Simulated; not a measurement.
**Ti2C: density, localisation and related maps**

Input

```
crystal:
  lattice:
    - [0.0, 4.3124976225, 4.3124976225]
    - [4.3124976225, 0.0, 4.3124976225]
    - [4.3124976225, 4.3124976225, 0.0]
  atoms:
    - { symbol: Ti, position: [0.85681086, 0.38106305, 0.38106305] }
    - { symbol: Ti, position: [0.38106305, 0.38106305, 0.38106305] }
    - { symbol: Ti, position: [0.38106305, 0.38106305, 0.85681086] }
    - { symbol: Ti, position: [0.86893695, 0.39318914, 0.86893695] }
    - { symbol: Ti, position: [0.86893695, 0.86893695, 0.86893695] }
    - { symbol: Ti, position: [0.39318914, 0.86893695, 0.86893695] }
    - { symbol: Ti, position: [0.86893695, 0.86893695, 0.39318914] }
    - { symbol: Ti, position: [0.38106305, 0.85681086, 0.38106305] }
    - { symbol: C, position: [0.625, 0.625, 0.625] }
    - { symbol: C, position: [0.125, 0.625, 0.625] }
    - { symbol: C, position: [0.625, 0.625, 0.125] }
    - { symbol: C, position: [0.625, 0.125, 0.625] }
basis:
  ecutwfc: 420
kpoints:
  mp_grid: { grid: [8, 8, 8] }
hamiltonian:
  xc: pbe
scf:
  occupations: { method: gaussian, width: 0.1 }
output:
  forces: true
  stress: true
  eigenvalues: true
  write_density: true
  write_potential: true
  elf: true
  volumetric_format: npy
relax:
  adjacent_minimum: "off"
  f_tol: 0.01
  max_steps: 80
  cell: { stress_tol: 0.05 }
```

Command:

```sh
dft run input.yaml --threads 4 --pin off --max-ram 9216MiB --backend cpu --events-out ev --progress --plain --runs-dir out
```

Below, planes, directions and counts refer to the conventional cell (a = 8.64 Å, b = 8.64 Å, c = 8.64 Å, α = 90.00°, β = 90.00°, γ = 90.00°).

The fields are those of the run's last geometry, not of the input's.

Space group Fd-3m; a structure from a database of computed crystals, not necessarily the ambient phase; computed without spin polarisation.

Theory: DFT PBE, scalar-relativistic, plane waves, PAW.

In a PAW calculation such maps are meaningful between the atoms, not at the nuclei.

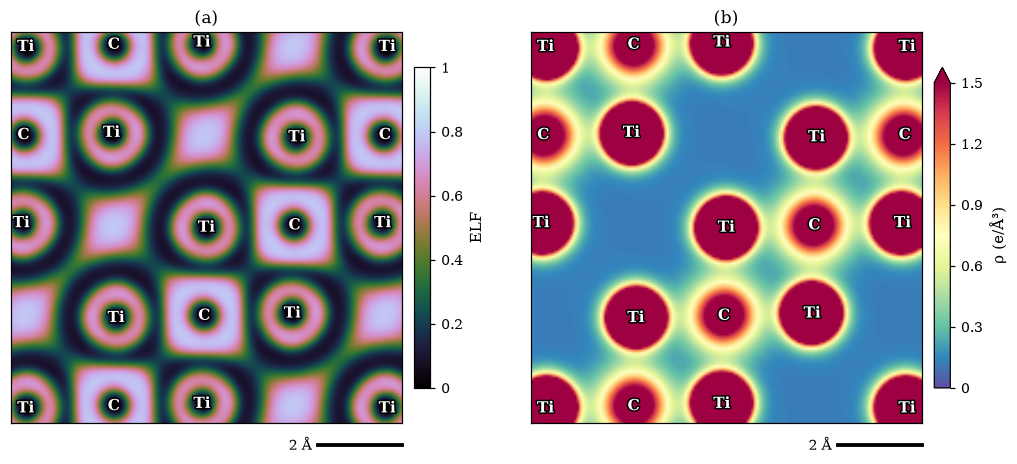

Figure 1. (a) ELF; (b) valence charge density (pseudo) on the (010) plane of the conventional cell.

**Read the bonding off the picture.**

The section cuts through Ti and C sites.
Ti–C (2.11 Å): ρ at the midpoint is about 0.56 e/Å³; the ELF peaks at about 0.75 in the valence shell of C, 0.7 Å from its nucleus, and is about 0.25 at the midpoint.
Ti–Ti (2.90 Å): the density is about 0.24 e/Å³ at the midpoint; the ELF is about 0.20 at the midpoint; no shared electron pair shows on this line.
Between the atoms the lowest density in this plane is 0.12 e/Å³.
The ELF has a maximum of about 0.80 in the space between the atoms, 2.2 Å from six Ti atoms, on no atom or two-centre bond.
The features right at Ti lie inside the PAW spheres, where the map follows smoothed inner orbitals and isn't to be read closely.

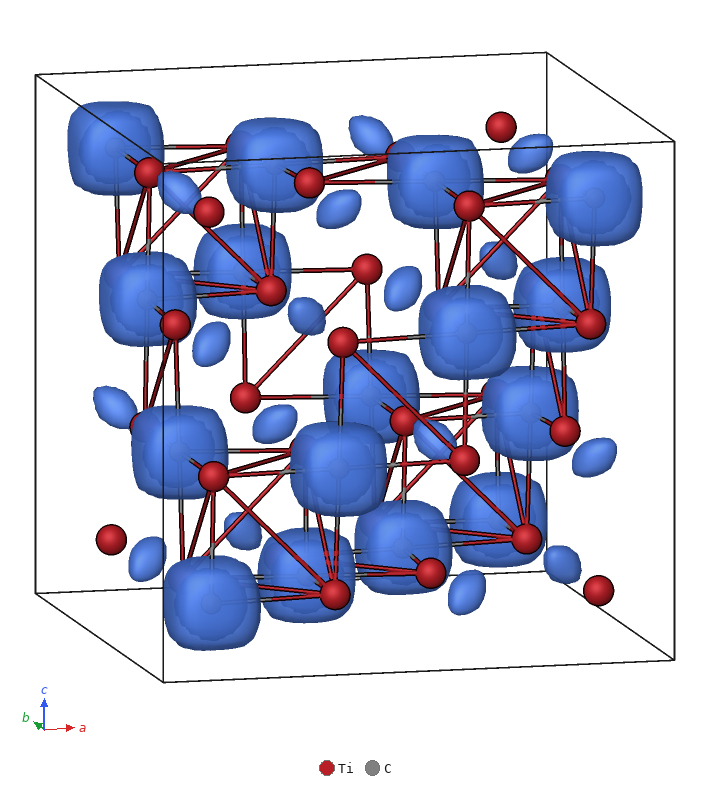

Figure 2. Isosurface of the ELF at 0.75 (blue), seen slightly off an axis. Only the valence region is drawn (cores and ρ < 0.01 e/Å³ removed). Sticks mark near contacts.

**Where are the electrons localised?**

The surface consists of 16 regions wrapped around C (the valence shell of each) and 16 pockets between the atoms, centred on no nucleus (multi-centre or interstitial), counted in one cell of 48 atoms. Any copies at cell faces, edges or corners count once.

**Does the calculation make it a metal, or give it a gap?**

It has no gap at the Fermi level in this calculation.
